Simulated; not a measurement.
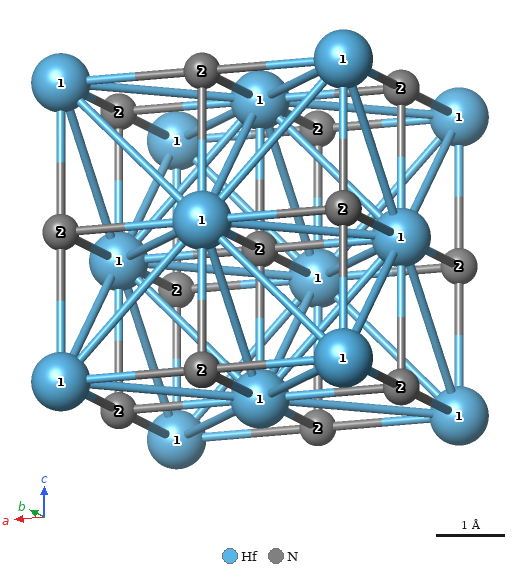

Reference structure: crystalline HfN (set up in Fm-3m). Style: ball-and-stick. Shown: the conventional cell (4 times the calculation's cell), from a free direction. Lengths and directions refer to the drawn axes.

These are results of DFT r2SCAN, scalar-relativistic, plane waves, PAW, not measurements. (plane-wave cutoff 500 eV; k-point mesh 16 × 16 × 16; occupations gaussian; smearing width 0.1 eV; no spin polarisation)

Change: Every hafnium atom is replaced by tantalum, which gives TaN. Cell and atoms are relaxed again (to zero pressure within 0.1 GPa, forces under 0.01 eV/Å).

Question: What is the effect?

Answer: The volume per atom goes from 11.59 to 10.62 Å³. Both are metals. The volume changes by −8.3 %, with a = b = c 4.525 → 4.396 Å (−2.9 %). The space group stays Fm-3m (No. 225).

The changed structure in the same view:

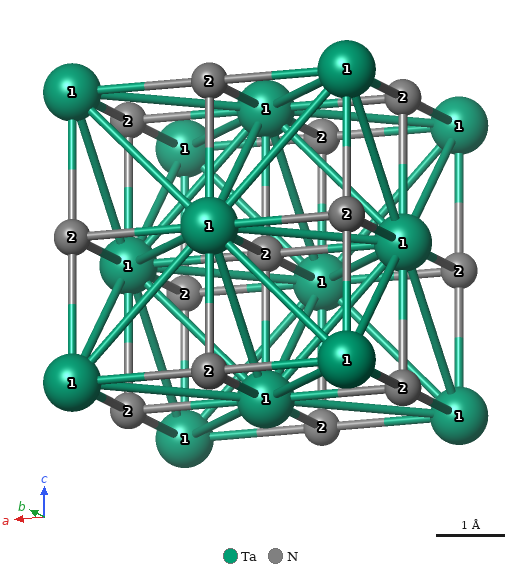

Cost: of two of the runs behind this (r2SCAN cell relaxation; inputs of 2 atoms), the shorter took 14 s of wall time and the longer 35 s, on one thread of Intel Xeon Platinum 8259CL (Skylake/Cascade Lake) or virtual AMD Turin (Zen 5). The hosts were shared, and the program was a development build.
